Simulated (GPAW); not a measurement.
System: Cu (space group I4/mmm).

Computed with GPAW 26.7.0: PAW DFT in plane waves, on a grid or in atomic orbitals, no spin polarisation; energies at scaled volumes of the given cell, shape and fractions fixed, counted from the fit's minimum, third-order Birch-Murnaghan fit. All runs: no spin polarisation.

```json
{"setting": "k mesh", "value": "13×13×13"}
{"setting": "occupations", "value": "Fermi–Dirac"}
{"setting": "smearing width", "value": "0.05 eV"}
{"setting": "wave cutoff", "value": "600 eV"}
```

Settings that differ: PBEsol: potentials PAW-data-sets-made-by gpaw-setup-for-the-functional; LDA: potentials GPAW-PAW-data-sets-(gpaw-data-1.2.1).

Describe the result: the energy against volume, with one curve for each functional. The cases: PBEsol; LDA.

The fitted equilibrium volumes, smallest first, are LDA 11.037, PBEsol 11.521 Å³/atom. The fitted bulk moduli, smallest first, are PBEsol 160.4, LDA 183.1 GPa.

PBEsol:
```json
{"volume (Å³/atom)": "10.77", "energy (meV/atom)": "28.07"}
{"volume (Å³/atom)": "11.00", "energy (meV/atom)": "12.98"}
{"volume (Å³/atom)": "11.23", "energy (meV/atom)": "3.91"}
{"volume (Å³/atom)": "11.46", "energy (meV/atom)": "0.17"}
{"volume (Å³/atom)": "11.69", "energy (meV/atom)": "1.16"}
{"volume (Å³/atom)": "11.92", "energy (meV/atom)": "6.35"}
{"volume (Å³/atom)": "12.15", "energy (meV/atom)": "15.22"}
```

LDA:
```json
{"volume (Å³/atom)": "10.77", "energy (meV/atom)": "3.85"}
{"volume (Å³/atom)": "11.00", "energy (meV/atom)": "0.08"}
{"volume (Å³/atom)": "11.23", "energy (meV/atom)": "1.84"}
{"volume (Å³/atom)": "11.46", "energy (meV/atom)": "8.51"}
{"volume (Å³/atom)": "11.69", "energy (meV/atom)": "19.49"}
{"volume (Å³/atom)": "11.92", "energy (meV/atom)": "34.26"}
{"volume (Å³/atom)": "12.15", "energy (meV/atom)": "52.35"}
```

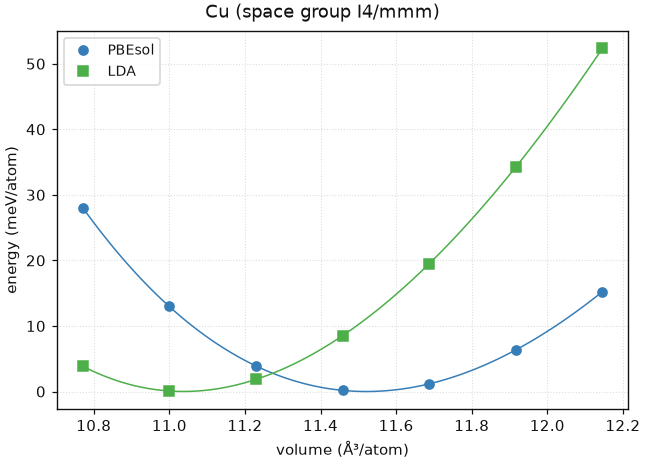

Caveats: the atomic fractions, and in a volume scan the shape, are frozen while scaling, which makes layered, chain and framework solids too stiff.

Wall time of the runs: PBEsol equation of state, 2.2 min; LDA equation of state, 2.4 min. They ran on one thread of Arm Neoverse V1. This isn't a like-for-like benchmark. The hosts were shared, so the times are rough.
